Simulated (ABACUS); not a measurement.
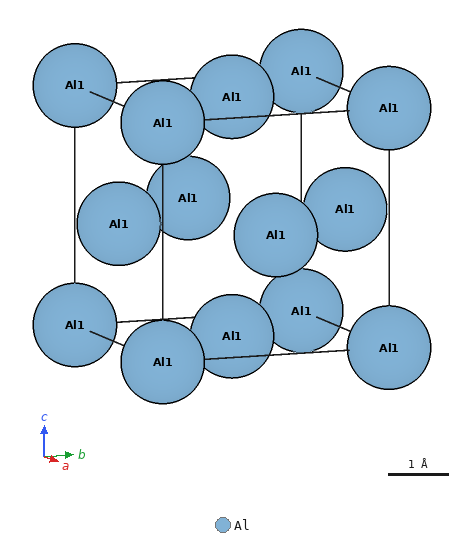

Fig. 1: The structure as given in the input (spheres-only view of the cell 4 times as large as that of the calculation, set on its symmetry axes, seen slightly off an axis; atoms are numbered from 1 in the order of the input).

Single-point calculation at one volume of an equation of state of Al

Al (Fm-3m, 1 atom in the cell), computed with Kohn-Sham DFT of a periodic cell, LDA, GBRV ultrasoft 1.5 LDA, no spin polarisation (ABACUS 3.10.1).

The structure derives from an entry of the Crystallography Open Database. It belongs to a series of runs on one base structure; here: volume scaled by 1.02.

Input file:
```
INPUT_PARAMETERS
suffix              Al
calculation         scf
basis_type          pw
pseudo_dir          ./
latname             fcc
symmetry            1
dft_functional      pz
ecutwfc             40
pseudo_rcut         10
nspin               1
nbands              6
ks_solver           dav
smearing_method     fd
smearing_sigma      0.00367493
scf_thr             1e-08
scf_nmax            100
mixing_type         broyden
mixing_beta         0.7
cal_force           1
cal_stress          1
ecutrho             320
kpar                4
```

File STRU:
```
ATOMIC_SPECIES
Al 26.9815 al_lda_v1.uspp.F.UPF

LATTICE_CONSTANT
7.7033351150

ATOMIC_POSITIONS
Direct

Al
0.0
1
0.0000000000 0.0000000000 0.0000000000 1 1 1
```

File KPT:
```
K_POINTS
0
Gamma
9 9 9 0 0 0
```

Launched with:
```bash
OMP_NUM_THREADS=1 mpirun -np 4 abacus > log
```

The program's output:
```
ABACUS v3.10.1

               Atomic-orbital Based Ab-initio Computation at UStc

 ------------------------------------------------------------------------------------

 READING GENERAL INFORMATION
                           global_out_dir = OUT.Al/
                           global_in_card = INPUT
                               pseudo_dir = ./
                              orbital_dir =
                                    DSIZE = 4
                                    GSIZE = 1

 READING UNITCELL INFORMATION
                                    ntype = 1
                  lattice constant (Bohr) = 7.70334
              lattice constant (Angstrom) = 4.07643

 READING ATOM TYPE 1
                               atom label = Al
                      L=0, number of zeta = 1
                      L=1, number of zeta = 1
                      L=2, number of zeta = 1
             number of atom for this type = 1

                        TOTAL ATOM NUMBER = 1
DIRECT COORDINATES
    atom                   x                   y                   z     mag                  vx                  vy                  vz
taud_Al1            0.0000000000        0.0000000000        0.0000000000  0.0000        0.0000000000        0.0000000000        0.0000000000

                          Volume (Bohr^3) = 114.282
                             Volume (A^3) = 16.9348

 Lattice vectors: (Cartesian coordinate: in unit of a_0)
                 -0.5                  +0                +0.5
                   +0                +0.5                +0.5
                 -0.5                +0.5                  +0
 Reciprocal vectors: (Cartesian coordinate: in unit of 2 pi/a_0)
                   -1                  -1                  +1
                   +1                  +1                  +1
                   -1                  +1                  -1
 The esolver type has been set to : ksdft_pw

                PAO radial cut off (Bohr) = 10

 Read in pseudopotential file is al_lda_v1.uspp.F.UPF
                     pseudopotential type = US
          exchange-correlation functional = PZ
                 nonlocal core correction = 1
                        valence electrons = 3
                                     lmax = 2
                           number of zeta = 2
                     number of projectors = 3
                           L of projector = 0
                           L of projector = 1
                           L of projector = 2
     initial pseudo atomic orbital number = 4

 SETUP THE ELECTRONS NUMBER
            electron number of element Al = 3
      total electron number of element Al = 3
            AUTOSET number of electrons:  = 3
                           occupied bands = 2
                                   NBANDS = 6
                                   NLOCAL = 9

 SETUP THE PLANE WAVE BASIS
 energy cutoff for charge/potential (unit:Ry) = 160
            fft grid for charge/potential = [ 24, 24, 24 ]
                        fft grid division = [ 1, 1, 1 ]
        big fft grid for charge/potential = [ 32, 32, 32 ]
                                     nbxx = 32768
                                     nrxx = 13824

 SETUP PLANE WAVES FOR CHARGE/POTENTIAL
                    number of plane waves = 3839
                         number of sticks = 313

 PARALLEL PW FOR CHARGE/POTENTIAL
     PROC   COLUMNS(POT)             PW
        1            313           3839
 --------------- sum -------------------
        1            313           3839
                            number of |g| = 82
                                  max |g| = 236
                                  min |g| = 0

 energy cutoff for dense charge/potential (unit:Ry) = 320
      fft grid for dense charge/potential = [ 32, 32, 32 ]
                                     nrxx = 32768

 SETUP PLANE WAVES FOR dense CHARGE/POTENTIAL
                    number of plane waves = 11017
                         number of sticks = 649

 PARALLEL PW FOR dense CHARGE/POTENTIAL
     PROC   COLUMNS(POT)             PW
        1            649          11017
 --------------- sum -------------------
        1            649          11017
                            number of |g| = 162
                                  max |g| = 480
                                  min |g| = 0

----------- Double Check Mixing Parameters Begin ------------
mixing_type: broyden
mixing_beta: 0.7
mixing_gg0: 1
mixing_gg0_min: 0.1
mixing_ndim: 8
----------- Double Check Mixing Parameters End ------------

 LATTICE VECTORS: (CARTESIAN COORDINATE: IN UNIT OF A0)
                 -0.5                  +0                +0.5
                   +0                +0.5                +0.5
                 -0.5                +0.5                  +0
                       right hand lattice = 1
                                   NORM_A = 0.707107
                                   NORM_B = 0.707107
                                   NORM_C = 0.707107
                           ALPHA (DEGREE) = 60
                           BETA  (DEGREE) = 60
                           GAMMA (DEGREE) = 60

 The lattice vectors have been changed (STRU_SIMPLE.cif)

(for optimal symmetric configuration:)
                             BRAVAIS TYPE = 3
                     BRAVAIS LATTICE NAME = 03. Cubic F (face-centered)
                                    ibrav = 3
                                    IBRAV = 3
                                  BRAVAIS = FACE CENTERED CUBIC
                       LATTICE CONSTANT A = 1
Original cell was already a primitive cell.
                        ROTATION MATRICES = 48
              PURE POINT GROUP OPERATIONS = 48
                   SPACE GROUP OPERATIONS = 48
                              POINT GROUP = O_h
               POINT GROUP IN SPACE GROUP = O_h

 SETUP K-POINTS
                                    nspin = 1
                   Input type of k points = Monkhorst-Pack(Gamma)
                                   nkstot = 729
                       right hand lattice = 1
(for reciprocal lattice: )
                             BRAVAIS TYPE = 2
                     BRAVAIS LATTICE NAME = 02. Cubic I (body-centered)
                                    ibrav = 2
                       right hand lattice = 1
(for k-lattice: )
                             BRAVAIS TYPE = 2
                     BRAVAIS LATTICE NAME = 02. Cubic I (body-centered)
                                    ibrav = 2
                       right hand lattice = 1
                        ROTATION MATRICES = 48
                               nkstot_ibz = 35
K-POINTS REDUCTION ACCORDING TO SYMMETRY
     IBZ    DIRECT_X    DIRECT_Y    DIRECT_Z  WEIGHT  ibz2bz
       1  0.00000000  0.00000000  0.00000000  0.0014       0
       2  0.11111111  0.11111111  0.11111111  0.0110       1
       3  0.22222222  0.22222222  0.22222222  0.0110       2
       4  0.33333333  0.33333333  0.33333333  0.0110       3
       5  0.44444444  0.44444444  0.44444444  0.0110       4
       6  0.11111111  0.11111111  0.00000000  0.0082      10
       7  0.22222222  0.22222222  0.11111111  0.0329      11
       8  0.33333333  0.33333333  0.22222222  0.0329      12
       9  0.44444444  0.44444444  0.33333333  0.0329      13
      10 -0.44444444  0.44444444  0.44444444  0.0329      14
      11  0.44444444  0.33333333  0.33333333  0.0329      15
      12  0.22222222  0.22222222  0.33333333  0.0329      16
      13  0.22222222  0.11111111  0.11111111  0.0165      17
      14  0.22222222  0.22222222  0.00000000  0.0082      20
      15  0.33333333  0.11111111  0.33333333  0.0329      21
      16  0.44444444  0.44444444  0.22222222  0.0329      22
      17 -0.33333333  0.44444444  0.44444444  0.0329      23
      18 -0.44444444  0.33333333  0.33333333  0.0329      24
      19  0.44444444  0.22222222  0.22222222  0.0165      25
      20  0.33333333  0.33333333  0.00000000  0.0082      30
      21  0.44444444  0.44444444  0.11111111  0.0329      31
      22 -0.22222222  0.44444444  0.44444444  0.0329      32
      23 -0.33333333  0.33333333  0.33333333  0.0165      33
      24  0.44444444  0.44444444  0.00000000  0.0082      40
      25 -0.11111111  0.44444444  0.44444444  0.0165      41
      26  0.33333333  0.11111111  0.22222222  0.0329     102
      27  0.44444444  0.33333333  0.22222222  0.0658     103
      28 -0.44444444  0.44444444  0.33333333  0.0658     104
      29  0.44444444  0.33333333  0.11111111  0.0329     112
      30 -0.44444444  0.44444444  0.22222222  0.0658     113
[... 5 further k points ...]

                               nkstot now = 35
[... K-POINTS DIRECT COORDINATES: 35 rows ...]

           k-point number in this process = 9
       minimum distributed K point number = 8
[... stars of the k points ...]

[... K-POINTS CARTESIAN COORDINATES: 9 rows ...]

[... K-POINTS DIRECT COORDINATES: 9 rows ...]

 SETUP PLANE WAVES FOR WAVE FUNCTIONS
     energy cutoff for wavefunc (unit:Ry) = 40
              fft grid for wave functions = [ 24, 24, 24 ]
                    number of plane waves = 645
                         number of sticks = 97

 PARALLEL PW FOR WAVE FUNCTIONS
     PROC   COLUMNS(POT)             PW
        1             97            645
 --------------- sum -------------------
        1             97            645

 SETUP NONLOCAL PSEUDOPOTENTIALS IN PLANE WAVE BASIS
 Al non-local projectors:
 projector 1 L=0
 projector 2 L=1
 projector 3 L=2
      TOTAL NUMBER OF NONLOCAL PROJECTORS = 9

 Init Non-Local PseudoPotential table :
 Init Non-Local-Pseudopotential done.

                                     npwx = 531

 Make real space PAO into reciprocal space.
       max mesh points in Pseudopotential = 713
     dq(describe PAO in reciprocal space) = 0.01
                                    max q = 763

 number of pseudo atomic orbitals for Al is 2
WARNING: norm of atomic wavefunction # 1 of atomic type Al is 0.99999, renormalized
WARNING: norm of atomic wavefunction # 2 of atomic type Al is 0.998923, renormalized

 -------------------------------------------
 SELF-CONSISTENT
 -------------------------------------------
                                 init_chg = atomic

 PW ALGORITHM --------------- ION=   1  ELEC=   1--------------------------------

 Notice: Threshold on eigenvalues was too large.
 hsover_error=0.03 > DRHO=0.00600841
 Origin diag ethr = 0.01
 New diag ethr = 0.00020028

 Density error is 0.00598144807728
                          Error Threshold = 0.000200280490409
----------------------------------------------------------
     Energy           Rydberg                 eV
----------------------------------------------------------
 E_KohnSham     -6.6410096802        -90.3555721234
 E_Harris       -6.6014143225        -89.8168496446
 E_Fermi        0.5481646523         7.4581627141
----------------------------------------------------------

 PW ALGORITHM --------------- ION=   1  ELEC=   2--------------------------------

 Density error is 0.000582135710267
                          Error Threshold = 0.000199381602576
----------------------------------------------------------
     Energy           Rydberg                 eV
----------------------------------------------------------
 E_KohnSham     -6.6409012026        -90.3540962104
 E_Harris       -6.6280836054        -90.1797038543
 E_Fermi        0.5452182177         7.4180744137
----------------------------------------------------------

 PW ALGORITHM --------------- ION=   1  ELEC=   3--------------------------------

 Density error is 1.09488547792e-06
                          Error Threshold = 1.94045236756e-05
----------------------------------------------------------
     Energy           Rydberg                 eV
----------------------------------------------------------
 E_KohnSham     -6.6409297053        -90.3544840092
 E_Harris       -6.6411937032        -90.3580758847
 E_Fermi        0.5440871610         7.4026855985
----------------------------------------------------------

 PW ALGORITHM --------------- ION=   1  ELEC=   4--------------------------------

 Density error is 1.63095433457e-08
                          Error Threshold = 3.64961825973e-08
----------------------------------------------------------
     Energy           Rydberg                 eV
----------------------------------------------------------
 E_KohnSham     -6.6409305546        -90.3544955653
 E_Harris       -6.6408259172        -90.3530719003
 E_Fermi        0.5441233692         7.4031782359
----------------------------------------------------------

 PW ALGORITHM --------------- ION=   1  ELEC=   5--------------------------------

 Density error is 3.07381126359e-09
                          Error Threshold = 5.43651444858e-10
----------------------------------------------------------
     Energy           Rydberg                 eV
----------------------------------------------------------
 E_KohnSham     -6.6409305548        -90.3544955673
 E_KS(sigma->0) -6.6407505361        -90.3520462877
 E_Harris       -6.6409705724        -90.3550400343
 E_band         0.6797121362         9.2479580524
 E_one_elec     2.9214347218         39.7481585517
 E_Hartree      0.0086408646         0.1175649948
 E_xc           -4.2140365249        -57.3349083192
 E_Ewald        -5.3566095790        -72.8804122354
 E_entropy(-TS) -0.0003600373        -0.0048985591
 E_descf        0.0000000000         0.0000000000
 E_exx          0.0000000000         0.0000000000
 E_Fermi        0.5441167943         7.4030887797
----------------------------------------------------------

 charge density convergence is achieved
 final etot is -90.354495567 eV
 EFERMI = 7.4030887797 eV

 STATE ENERGY(eV) AND OCCUPATIONS    NSPIN == 1
 1/9 kpoint (Cartesian) = 0.0000 0.0000 0.0000 (531 pws)
       1       -3.53409     0.00274348
       2        19.8595        0.00000
       3        19.8595        0.00000
       4        19.8595        0.00000
       5        20.7840        0.00000
       6        20.7840        0.00000

 2/9 kpoint (Cartesian) = -0.11111 0.11111 0.11111 (507 pws)
       1       -3.20496      0.0219479
       2        16.1052    5.69680e-78
       3        18.8989        0.00000
       4        18.8989        0.00000
       5        21.6771        0.00000
       6        22.1786        0.00000

 3/9 kpoint (Cartesian) = -0.22222 0.22222 0.22222 (489 pws)
       1       -2.22133      0.0219479
       2        11.8149    1.05004e-40
       3        18.1100        0.00000
       4        18.1100        0.00000
       5        21.4196        0.00000
       6        22.1730        0.00000

 4/9 kpoint (Cartesian) = -0.33333 0.33333 0.33333 (492 pws)
       1      -0.594665      0.0219479
       2        7.90817    9.00187e-07
       3        17.8459        0.00000
       4        17.8459        0.00000
       5        20.4013        0.00000
       6        20.4013        0.00000

 5/9 kpoint (Cartesian) = -0.44444 0.44444 0.44444 (483 pws)
       1        1.65525      0.0219479
       2        4.50400      0.0219479
       3        18.0974        0.00000
       4        18.0974        0.00000
       5        19.0682        0.00000
       6        19.0682        0.00000

 6/9 kpoint (Cartesian) = 0.0000 0.0000 0.22222 (503 pws)
       1       -3.09539      0.0164609
       2        17.3585    5.55238e-89
       3        17.3585    5.55238e-89
       4        17.8499        0.00000
       5        19.8707        0.00000
       6        22.4661        0.00000

[... levels at 3 further k points ...]

------------------------------------------------------------------------------------------
 TOTAL-FORCE (eV/Angstrom)
------------------------------------------------------------------------------------------
                       Al1         0.0000000000         0.0000000000         0.0000000000
------------------------------------------------------------------------------------------

----------------------------------------------------------------
 TOTAL-STRESS (KBAR)
----------------------------------------------------------------
       -47.7464690106        -0.0000000000        -0.0000000000
        -0.0000000000       -47.7464690106         0.0000000000
         0.0000000000         0.0000000000       -47.7464690106
----------------------------------------------------------------
 TOTAL-PRESSURE: -47.746469 KBAR

 --------------------------------------------
 !FINAL_ETOT_IS -90.3544955672673211 eV
 --------------------------------------------
```

Standard output:
```
ABACUS v3.10.1

               Atomic-orbital Based Ab-initio Computation at UStc

 UNIFORM GRID DIM        : 24 * 24 * 24
 UNIFORM GRID DIM(BIG)   : 32 * 32 * 32
 UNIFORM GRID DIM(DENSE) : 32 * 32 * 32
 ---------------------------------------------------------
 Self-consistent calculations for electrons
 ---------------------------------------------------------
 SPIN    KPOINTS         PROCESSORS  THREADS
 1       35              4           4
 ---------------------------------------------------------
 Use plane wave basis
 ---------------------------------------------------------
 ELEMENT NATOM       XC
 Al      1
 ---------------------------------------------------------
 Initial plane wave basis and FFT box
 ---------------------------------------------------------
 -------------------------------------------
 SELF-CONSISTENT :
 -------------------------------------------
 START CHARGE      : atomic
 ITER       ETOT/eV          EDIFF/eV         DRHO     TIME/s
 DA1     -9.03555721e+01   0.00000000e+00   5.9814e-03   0.21
 DA2     -9.03540962e+01   1.47591292e-03   5.8214e-04   0.06
 DA3     -9.03544840e+01  -3.87798758e-04   1.0949e-06   0.06
 DA4     -9.03544956e+01  -1.15561154e-05   1.6310e-08   0.10
 DA5     -9.03544956e+01  -1.95019855e-09   3.0738e-09   0.07
----------------------------------------------------------------
 TOTAL-STRESS (KBAR)
----------------------------------------------------------------
       -47.7464690106        -0.0000000000        -0.0000000000
        -0.0000000000       -47.7464690106         0.0000000000
         0.0000000000         0.0000000000       -47.7464690106
----------------------------------------------------------------
 TOTAL-PRESSURE: -47.746469 KBAR
```

Key numbers:

```csv
quantity,value
outcome,converged
space group (tolerance 0.01 Å),Fm-3m (225)
electrons treated,3
free energy,−90.3545 eV
Fermi energy,7.403 eV
gap on the k-point mesh,none (metallic)
pressure,−4.77 GPa
largest force (length of the vector),under 0.001 eV/Å
hardware,"4 threads of Intel Xeon (Sapphire Rapids), 16 GiB of memory available, shared host"
wall time,1.5 s (CPU time 5.5 s)
peak memory,0.36 GiB
```
